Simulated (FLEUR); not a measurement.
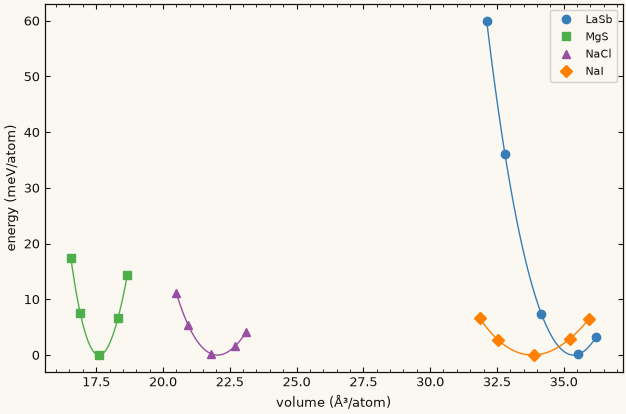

**Figure.** Energy against volume, with one curve for each compound, for LaSb, MgS, NaCl and NaI (all in space group Fm-3m (No. 225)).

Settings that differ: LaSb: k mesh 7×7×7; MgS: k mesh 9×9×9; NaCl: k mesh 8×8×8; NaI: k mesh 7×7×7.

The fitted equilibrium volumes, smallest first, are MgS 17.610, NaCl 22.043, NaI 33.828, LaSb 35.374 Å³/atom. The fitted bulk moduli, smallest first, are NaI 17.0, NaCl 28.1, LaSb 54.2, MgS 79.7 GPa.

How it was computed, with FLEUR MaX-R8.1 (later development tree): all-electron LAPW DFT, no spin polarisation; energies at scaled volumes of the given cell, shape and fractions fixed, counted from the fit's minimum, third-order Birch-Murnaghan fit. Level: r2SCAN.

```json
{"setting": "occupations", "value": "Fermi–Dirac"}
{"setting": "smearing width", "value": "0.05 eV"}
{"setting": "potentials", "value": "all electron"}
```
